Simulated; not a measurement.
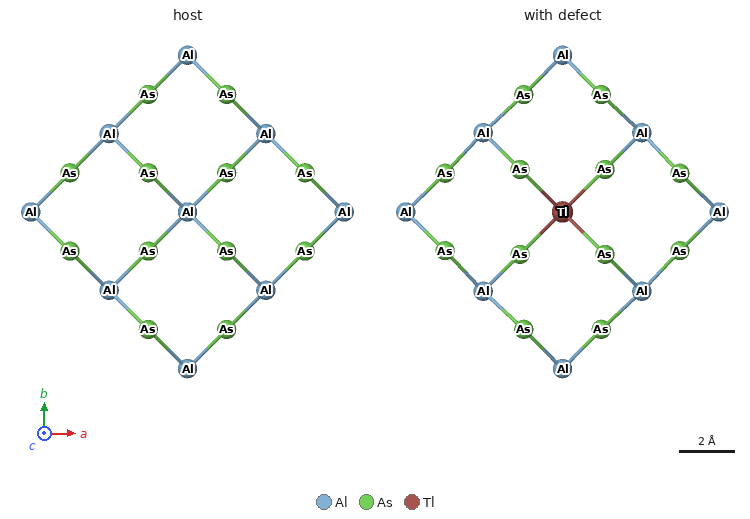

Left: perfect AlAs. Right: the same region with one point defect, after relaxing the atoms in a supercell of 32 sites. A ball-and-stick model of the atoms within 6.0 Å of one point, in a slice 5.0 Å thick across the line of sight, seen along the c axis.

These are results of an electronic-structure code, DFT PBE, scalar-relativistic, plane waves, PAW, not measurements. (plane-wave cutoff 420 eV; k-point mesh 2 × 2 × 2; occupations gaussian; smearing width 0.01 eV; mesh shifted by (0.5, 0.5, 0.5); collinear spin) The cell is small and the k-mesh coarse, so the numbers are rough. A uniform background neutralises the charged cell. The axes drawn are those of the host's conventional cell.

Q: What kind of defect was made?

A: An aluminium atom is replaced by thallium.

The charge state of the cell is +1.

Q: How does the lattice respond?

A: In the host the Al atom has 4 As at 2.48 Å; the Tl atom ends with 4 As at 2.69 Å. Of the host's atoms, an arsenic atom moves furthest from its site, by 0.21 Å.

Wall-clock times with 32 atoms in the input, where recorded: PBE single point, 13 s; PBE relaxation, 2.2 min. They ran on 4 threads of Arm Neoverse V1. The times give a sense of scale, and aren't a controlled comparison. The machines were shared, and the program was a development build.
